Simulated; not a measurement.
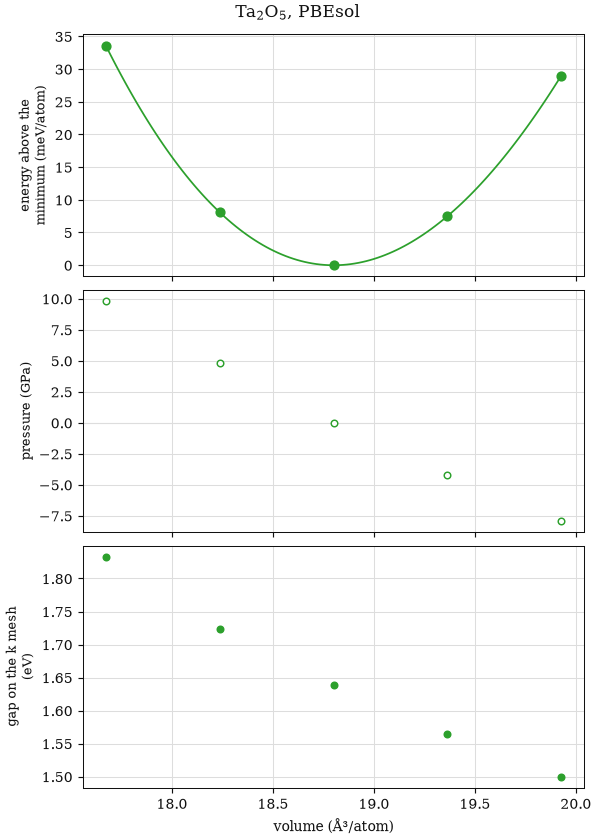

Figure. Energy above the minimum, pressure and gap on the k mesh against volume for Ta₂O₅, space group I4/mmm (No. 139).

A third-order Birch–Murnaghan fit gives V0 = 18.80 Å³/atom, B0 = 148 GPa. The energy above the minimum is 33.6 meV/atom at volume 17.672 Å³/atom and 29.0 meV/atom at 19.928 Å³/atom; the lowest computed point is at volume 18.800 Å³/atom (0.0 meV/atom). The pressure falls from 9.81 GPa at volume 17.672 Å³/atom to −7.91 GPa at 19.928 Å³/atom, and changes sign near 18.80 Å³/atom. The gap on the k mesh stays open and runs from 1.833 eV at volume 17.672 Å³/atom to 1.500 eV at 19.928 Å³/atom.

Method: third-order Birch-Murnaghan fit to density functional energies at scaled volumes of the given relaxed cell, shape and atoms relaxed at each volume (as far as symmetry leaves them free); energies count from the fitted minimum; plane waves with PAW datasets, Γ-centred k mesh. Level: PBEsol, no spin polarisation.

- wave cutoff: 420 eV
- k mesh: 8×8×8
- occupations: Gaussian
- smearing width: 0.02 eV

Cell as given: a = 6.057 Å, b = 6.057 Å, c = 6.057 Å, α = 128.73°, β = 128.73°, γ = 75.44°; 7 atoms.

One of the inputs:
```
crystal:
  lattice:
    - [-2.651726, 2.651726, 4.793525]
    - [2.651726, -2.651726, 4.793525]
    - [2.651726, 2.651726, -4.793525]
  atoms:
    - { symbol: Ta, position: [0.198089, 0.198089, 0.0] }
    - { symbol: Ta, position: [0.801911, 0.801911, 0.0] }
    - { symbol: O, position: [0.0, 0.0, 0.0] }
    - { symbol: O, position: [0.5, 0.0, 0.0] }
    - { symbol: O, position: [0.0, 0.5, 0.0] }
    - { symbol: O, position: [0.0, 0.0, 0.5] }
    - { symbol: O, position: [0.5, 0.5, 0.5] }
basis:
  ecutwfc: 420
kpoints:
  mp_grid: { grid: [8, 8, 8] }
hamiltonian:
  xc: pbesol
scf:
  occupations: { method: gaussian, width: 0.02 }
output:
  forces: true
  stress: true
  eigenvalues: true
  write_density: true
  write_potential: true
  elf: true
  volumetric_format: npy
relax:
  adjacent_minimum: "off"
  f_tol: 0.005
  max_steps: 80
  cell: { stress_tol: 0.05 }
```

Run as:
```bash
dft run input.yaml --threads 2 --pin off --max-ram 5120MiB --backend cpu --events-out ev --progress --plain --runs-dir out
```

Wall time of the runs with 7 atoms in the input, where recorded: PBEsol fixed-volume relaxation (4 runs), 36 to 66 s each on 2 threads of Arm Neoverse V1; PBEsol cell relaxation, 2.2 min on 2 threads of Arm Neoverse N1. The times give a sense of scale, and aren't a controlled comparison. The hosts were shared, so the times are rough. The program was a development build.
